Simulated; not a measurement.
# Energy of CuI along a strain of the cell

System: CuI (P1, 4 atoms in the cell).
Method: DFT, PBEsol, all-electron PAW with datasets made for the crystal, scalar-relativistic, no spin polarisation.

The 6 runs differ only in the geometry, by a strain of the cell at fixed fractional positions. Against run 4, the strain is εxx = −0.01 η, εxy = η, εxz = η, εyy = −0.01 η, εyz = η and εzz = −0.01 η. The structure derives from an entry of the Crystallography Open Database.

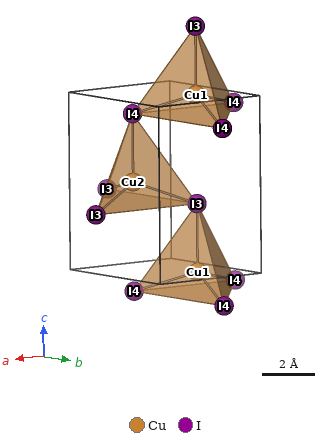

Figure 1. The structure of run 4 (polyhedral view of the cell of the calculation, seen at an oblique angle; polyhedra are completed across the faces of the cell; atoms are numbered from 1 in the order of the input). An atom can appear more than once, as a periodic image.

### Input of run 4
```yaml
crystal:
  lattice:
    - [4.3100002207, 0.0215500011, 0.0215500011]
    - [-2.136337262, 3.7217946808, 0.0078878479]
    - [0.03545, 0.03545, 7.09]
  atoms:
    - { symbol: Cu, position: [0.3333333333, 0.6666666667, 0.0] }
    - { symbol: Cu, position: [0.6666666667, 0.3333333333, 0.5] }
    - { symbol: I, position: [0.3333333333, 0.6666666667, 0.385] }
    - { symbol: I, position: [0.6666666667, 0.3333333333, 0.885] }
kpoints:
  mp_grid: { grid: [11, 11, 6] }
scf:
  occupations: { method: fermi_dirac, width: 0.03 }
hamiltonian:
  xc: pbesol
  pseudopotentials: { kind: all_electron, datasets: crystal }
output:
  forces: true
  stress: true
  eigenvalues: true
  efg: { contact_densities: true }
```

Command:
```bash
dft run input.yaml --threads 1 --pin off --max-ram 6144MiB --backend cpu --events-out ev --progress --plain --runs-dir out
```

Lattice vectors (Å) and fractional positions of run 4:
```
   4.310000    0.021550    0.021550
  -2.136337    3.721795    0.007888
   0.035450    0.035450    7.090000
Cu  0.333333  0.666667  0.000000
Cu  0.666667  0.333333  0.500000
I   0.333333  0.666667  0.385000
I   0.666667  0.333333  0.885000
```

Run 3 differs from it as follows:
```diff
-    - [4.3100002207, 0.0215500011, 0.0215500011]
-    - [-2.136337262, 3.7217946808, 0.0078878479]
-    - [0.03545, 0.03545, 7.09]
+    - [4.3100002207, -0.0215500011, -0.0215500011]
+    - [-2.1736629588, 3.743344682, -0.0078878479]
+    - [-0.03545, -0.03545, 7.09]
```

### Results, with one run withheld

| run | strain parameter η (%) | free energy per atom, from the lowest run given (meV) | pressure (GPa) |
| --- | --- | --- | --- |
| 1 | −1.9901 | 3.82 | −3.12 |
| 2 | −1.4926 | 1.43 | −3.16 |
| 3 | −0.9951 | ? | ? |
| 4 | 0.0000 | 0.00 | −3.19 |
| 5 | 0.4975 | 1.35 | −3.16 |
| 6 | 0.9951 | 3.61 | −3.12 |

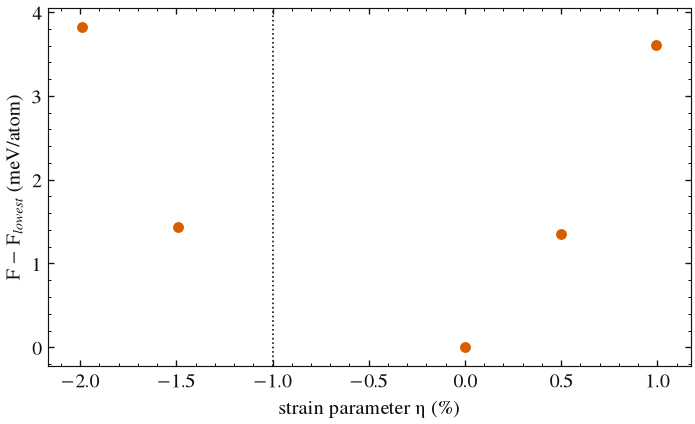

Figure 2. Free energy per atom of the runs given; the dotted line marks run 3.

What should run 3 give?

A cubic polynomial in the coordinate, fitted to the 5 runs given, misses them by at most 0.01 meV per atom. With x = η + 0.3980, it reads F = −0.44301 + 0.36067 x + 1.8655 x² − 0.02665 x³ (meV per atom). At run 3 it gives 0.01 meV per atom, and the run itself gives 0.00. The fit has its minimum at η = −0.4945 %.

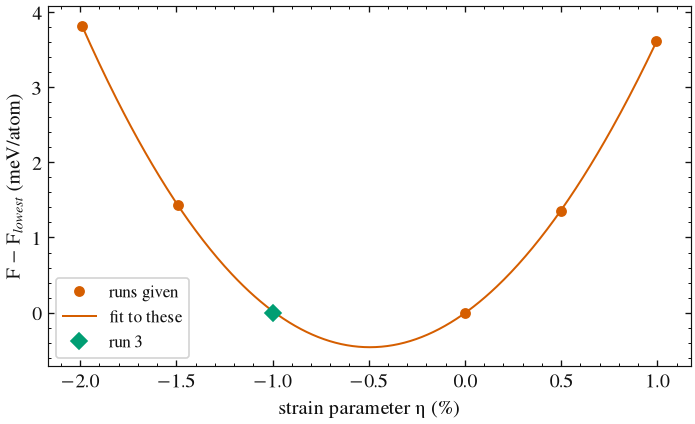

Figure 3. The fit and the withheld run.

### Output, shortened to warnings, some set-up lines, iterations and results (run 3)
```
Basis set: ecut = 220 eV, 843 PW (Γ), exchange–correlation on 48×48×80 points (8 copies of the dense FFT grid, shifted against one another)
Symmetry: 1 space group operations
k-points: 364 of 726 (time reversal used)
Initial density: superposition of atomic densities (neutral atoms: chi_scale 0, normalization atom)
[...]
SCF iter   1: F=—  HF=-477119.032081 eV  |F-HF|=—  |Δ(HF+E_count)|=         —  Δρ=4.07e-2  dr2=1.91e0  ethr=9.61e-3  ⟨swp⟩=4.6  Hψ=48532  notcnv=0
SCF iter   2: F=—  HF=-477119.246912 eV  |F-HF|=—  |Δ(HF+E_count)|=   2.15e-1  Δρ=1.64e-2  dr2=3.41e-1  ethr=5.31e-3  ⟨swp⟩=4.0  Hψ=24245  notcnv=0  defer=6
SCF iter   3: F=—  HF=-477118.750408 eV  |F-HF|=—  |Δ(HF+E_count)|=   4.97e-1  Δρ=1.33e-2  dr2=1.81e-1  ethr=9.48e-4  ⟨swp⟩=4.1  Hψ=25297  notcnv=0  defer=14
SCF iter   4: F=—  HF=-477118.706596 eV  |F-HF|=—  |Δ(HF+E_count)|=   4.38e-2  Δρ=2.96e-3  dr2=9.74e-3  ethr=3.26e-5  ⟨swp⟩=3.3  Hψ=36107  notcnv=0  defer=59
SCF iter   5: F=—  HF=-477118.706490 eV  |F-HF|=—  |Δ(HF+E_count)|=   1.07e-4  Δρ=1.13e-3  dr2=1.61e-3  ethr=2.71e-5  ⟨swp⟩=2.8  Hψ=15450  notcnv=0  defer=20
[... 8 lines ...]
SCF iter  14: F=—  HF=-477118.709143 eV  |F-HF|=—  |Δ(HF+E_count)|=   7.25e-6  Δρ=6.58e-5  dr2=5.87e-6  ethr=9.82e-11  ⟨swp⟩=5.3  Hψ=31487  notcnv=0
SCF iter  15: F=—  HF=-477118.709138 eV  |F-HF|=—  |Δ(HF+E_count)|=   5.43e-6  Δρ=5.59e-5  dr2=3.74e-6  ethr=9.82e-11  ⟨swp⟩=5.6  Hψ=32453  notcnv=0
SCF iter  16: F=—  HF=-477118.709137 eV  |F-HF|=—  |Δ(HF+E_count)|=   1.47e-6  Δρ=2.04e-5  dr2=5.21e-7  ethr=9.82e-11  ⟨swp⟩=5.0  Hψ=27714  notcnv=0
SCF iter  17: F=-477118.709136 eV  HF=-477118.709136 eV  |F-HF|=5.98e-8  |Δ(HF+E_count)|=   1.91e-7  Δρ=4.36e-6  dr2=2.47e-8  ethr=9.82e-11  ⟨swp⟩=4.0  Hψ=24302  notcnv=0  …
SCF 1 converged in 17 iterations: F = -477118.709121 eV  dr2 = 2.47e-8
  Residual-converged pass: ⟨swp⟩=3.0  Hψ=17921  notcnv=0  max |occ|·‖R‖ = 6.6e-6 eV (tolerance 6.7e-6 eV)  dr2=2.41e-8  dr2_onsite=4.39e-8  max |Δocc| = 2.8e-13
SCF converged after 17 iterations
Free energy (F): -477118.709121 eV
Harris-Foulkes:  -477118.709121 eV  (|F-HF|=5.98e-8)
Internal energy: -477118.709121 eV  (E = F + TS)
E sigma→0 (E₀):  -477118.709121 eV
Past the cutoff: the bands carry plane waves up to 1.75 times it, of which those up to 1.5 times it add -0.000571 eV an atom, each by itself; the spheres take 0.000527 eV an atom off the energy for waves past 1.75 times it
By the cutoff:   a pressure is off by up to 0.008 GPa (1.2 times the spheres' own share and the shells' term, over an atom's volume, and 0.004 GPa: a bound that held against runs at twice the plane waves)
Past the cutoffs: a stress includes 0.0039 GPa for waves and charges beyond them, in addition to the slope of what the spheres take
In the spheres:  the bands' charges fall short by 1.4e-6 e at most (sound up to 1e-3), those of shells solved beside the bands by 3.7e-7 e (sound up to 5e-4)
Fermi energy:    9.321352 eV
--- Per-component energies (eV) ---
  E_band       = 183.934005
  E_kinetic    = 318.182443
  E_local      = -10636.265800  (includes V_loc(G=0)·N_el)
  E_nonlocal   = -70.994373
  E_hartree    = 5077.979400
  E_xc         = -291.065370
  E_vxc        = -317.535699  (∫ρ·V_xc dr)
  E_paw        = -487276.176727  (= ΣΔE_a)
  E_vpaw       = -23253.375916  (= ΣTr[D̂ρ^β])
  E_ewald      = -8228.316254
  E_smearing   = -0.000000  (= −TS)
  E_closure    = 23987.947561  (closes the sum)
  Σ components = -477118.709121   (vs F -477118.709121, Δ=0.00e0)
  The terms above E_closure are by the made datasets' own strengths, without shells solved beside the bands.
--- Forces (eV/Å), atoms counted from 1 ---
  atom   1  Cu     0.04036986     0.01675049     0.12654700
  atom   2  Cu    -0.00794889     0.01559493     0.12565586
  atom   3  I      0.01737296    -0.01557166    -0.12501910
  atom   4  I     -0.04979400    -0.01677262    -0.12717677
  max |Σ_I F_I| component: 6.98e-6 eV/Å
--- Stress (GPa, compression-positive) ---
       -2.966033       0.257424       0.158205
        0.257424      -2.968044       0.158109
        0.158205       0.158109      -3.638275
  P = ⅓ Tr σ = -3.1908 GPa (-31.908 kbar)
  It holds what live shells' own plane waves past their cutoff add
--- PAW observables at the nuclei: V_zz in 10²¹ V/m², potentials from the cell's mean, atoms counted from 1 ---
  atom   1  Cu V_zz =    +0.755342   η = 0.4732   by run symmetry: allowed
            electrostatic potential = -3753.265525 V   contact ρ = 147308.157530 e/Å³
  atom   2  Cu V_zz =    +0.757486   η = 0.2207   by run symmetry: allowed
[...]
```

The program warns: the field gradients leave out spin–orbit coupling.

Timing: 6 timed runs behind this (inputs of 4 atoms) took 2.6 to 2.8 min of wall time each (median 2.6 min), on one thread of Intel Xeon 6975P-C (Granite Rapids). The hosts were shared, so the times are rough. The program was a development build.
